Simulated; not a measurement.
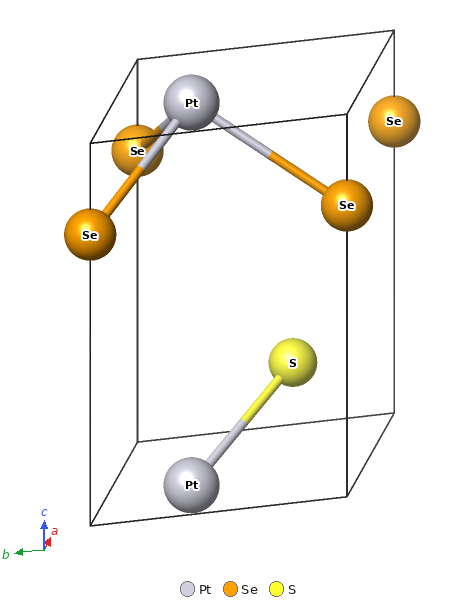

The image is a ball-and-stick drawing of a crystal, viewed from a general direction. The conventional unit cell is drawn as a box.

Counted as bonded: Pt–S up to 3.08 Å, Pt–Se up to 3.16 Å (cut-off distances).

Q: What is the chemical formula?

A: PtSeS. The cell holds 1 Pt, 1 Se, 1 S, counting shared atoms by their share.

Q: Identify the space group.

A: P3m1 (No. 156), with Pt on 1b, Se on 1a and S on 1c.

Q: Describe the bonded network.

A: The contacts within bonding distance build PtSeS layers parallel to (001).

Starting structure: a structure listed in the Materials Project. Earlier steps of the study may have refined or changed the cell and positions. It went into a calculation with the program.

Timing: a run of the PBE single point behind this (3 atoms in its input) took 2.6 s on one thread (processor not recorded). The program was a development build.
